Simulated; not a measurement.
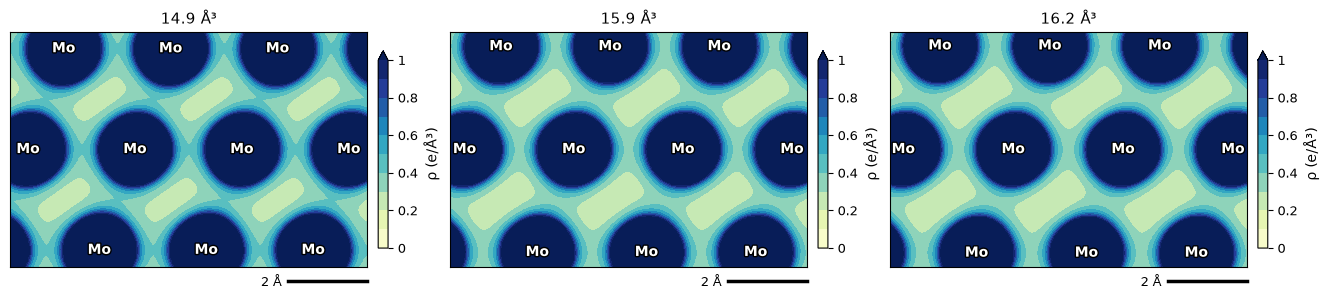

Mo. The valence charge density (pseudo) of cells scaled evenly to different volumes (given per atom above each panel), on the (101̄) plane of each (indices in the axes of the cell below), at one length scale and on one colour scale.

A structure from a database of computed crystals, not necessarily the ambient phase.

The calculation used Kohn-Sham DFT of a periodic cell, PBEsol, built-in PAW.

The density is the valence pseudo-density of a PAW calculation; it isn't the true density close to the nuclei.

The largest cell:

```
Mo
1.0
    -1.59430    1.59430    1.59430
     1.59430   -1.59430    1.59430
     1.59430    1.59430   -1.59430
Mo
1
Direct
  0.00000 0.00000 0.00000
```

| volume (Å³/atom) | Mo–Mo contact in the plane (Å) | ρ at its midpoint (e/Å³) | pressure (GPa) | 
| --- | --- | --- | --- |
| 14.94 | 2.687 | 0.401 | 7.5 | 
| 15.57 | 2.725 | ? | ? | 
| 15.89 | 2.743 | 0.368 | −9.6 | 
| 16.21 | 2.761 | 0.358 | −14.2 | 

Estimate the missing row, and compare with the calculation.

Over the known rows ln ρ falls by 1.53 per Å of Mo–Mo distance (a least-squares line), which gives 0.378 e/Å³ at 2.725 Å; the calculation gives 0.378 e/Å³. For the pressure, a straight line in volume between the neighbouring rows gives −3.8 GPa; the calculation gives −4.5, lower because pressure rises ever faster on compression.

Cost: 4 timed runs behind this (PBEsol single point) took 0.83 to 0.86 s of wall time each, on 2 threads of Arm Neoverse V1. Launch command: `dft run input.yaml --threads 2 --pin off --max-ram 5632MiB --backend cpu --events-out ev --progress --plain --runs-dir out`. The hosts were shared, so the times are rough. The program was a development build.
